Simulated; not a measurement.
Hf₄Pb₄O₁₁ (cell charge +2, with a compensating background) (cell with a defect)

```
Hf Pb O
1.0
    -4.11885    4.11885    4.11885
     4.11885   -4.11885    4.11885
     4.11885    4.11885   -4.11885
Hf Pb O
4 4 11
Direct
  0.51649 0.50000 0.51649
  0.00000 0.00000 0.50000
  0.98351 0.50000 0.98351
  0.50000 0.00000 0.00000
  0.01485 0.50000 0.48515
  0.48515 0.97030 0.48515
  0.48515 0.50000 0.01485
  0.01485 0.02970 0.01485
  0.04358 0.25708 0.80067
  0.04358 0.74292 0.28650
  0.45642 0.25708 0.21350
  0.45642 0.74292 0.69933
  0.75000 0.00000 0.25000
  0.75000 0.50000 0.75000
  0.25000 0.00000 0.75000
  0.21350 0.25708 0.45642
  0.69933 0.74292 0.45642
  0.80067 0.25708 0.04358
  0.28650 0.74292 0.04358
```

Computed with DFT PBEsol, scalar-relativistic, plane waves, PAW.

Question: What can the converged valence pseudo-density and electron localisation function tell about the bonding?

Answer: Hf–O (1.92 Å): ρ is about 1.2 e/Å³ halfway; the ELF peaks at about 0.80 in the valence shell of O, 0.6 Å from its nucleus, and drops to about 0.25 between the two atoms (no shared electron pair shows on this line).

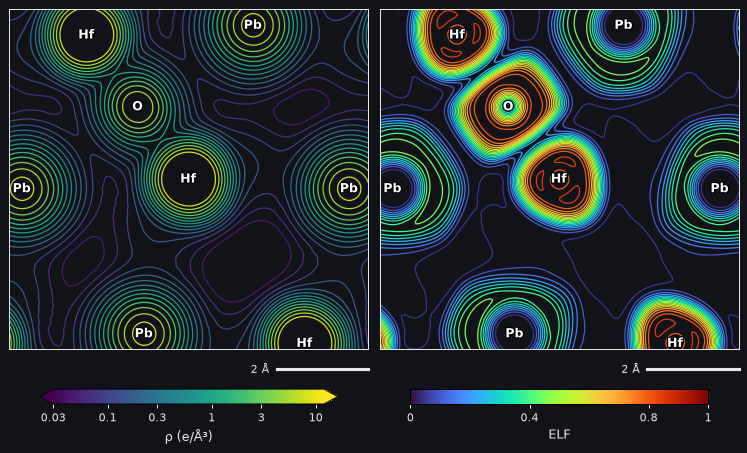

Computed valence pseudo-density and electron localisation function on the (101̄) plane of the calculation cell, in this order. 

The density is the valence pseudo-density of a PAW calculation; it isn't the true density close to the nuclei.

The PBEsol relaxation behind this (19 atoms in its input) took 59 s of wall time on 4 threads of AMD EPYC 9R45 (Zen 5), with a peak memory of 1.3 GiB. The command was `dft run input.yaml --threads 4 --pin off --max-ram 9216MiB --backend cpu --events-out ev --progress --plain --runs-dir out`. The host was shared with other jobs. The program was a development build.
